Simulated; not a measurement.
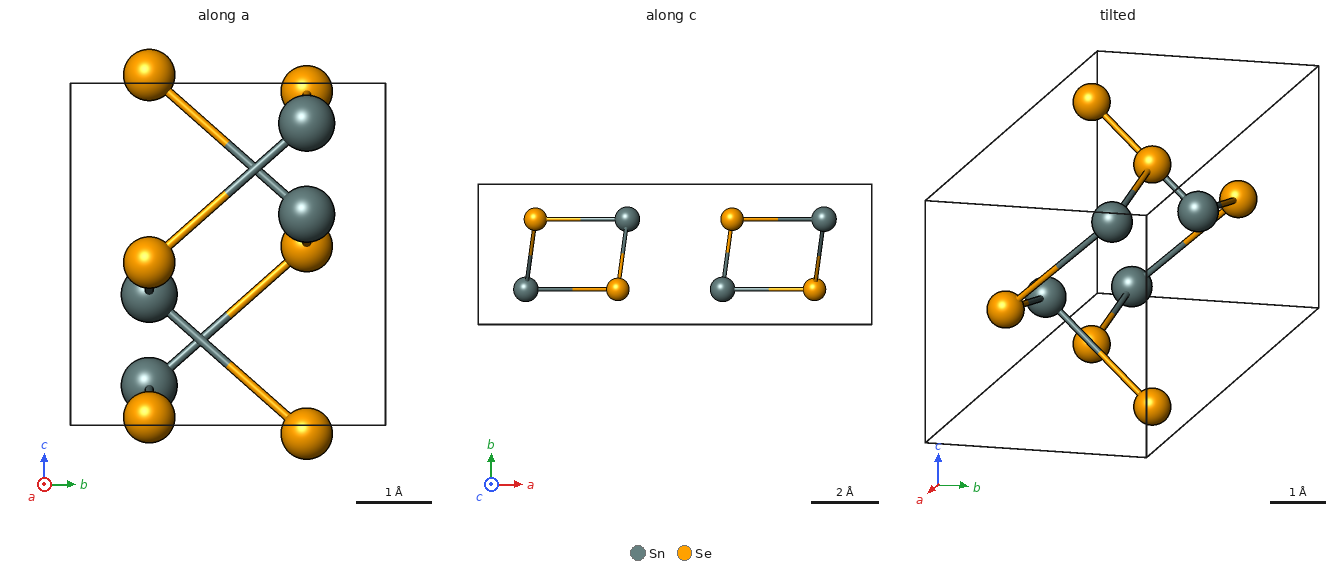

An orthographic ball-and-stick view of the structure, along the a axis, along the c axis and slightly off an axis. The edges of the conventional unit cell are marked.

Cell dimensions are a = 11.782 Å, b = 4.205 Å, c = 4.570 Å, α = 90.00°, β = 90.00°, γ = 90.00°.

Count the atoms and give the formula.

Answer. SnSe. The cell holds 4 Sn, 4 Se, counting shared atoms by their share.

What space-group symmetry does the structure have?

Answer. Pnma (No. 62), with Sn on 4c and Se on 4c.

How do the bonded atoms link up through the crystal?

Answer. The bonds build SnSe layers parallel to (100).

Origin of the cell: a structure as deposited in the Crystallography Open Database. It is drawn as it came out of a relaxation with DFT PBE, scalar-relativistic, plane waves, PAW.

The PBE cell relaxation behind this (8 atoms in its input) took 4.3 min (wall time) on 2 threads of Intel Xeon Platinum 8175M (Skylake/Cascade Lake), with a peak memory of 1.2 GiB. The host was shared, so the time is rough. The program was a development build.
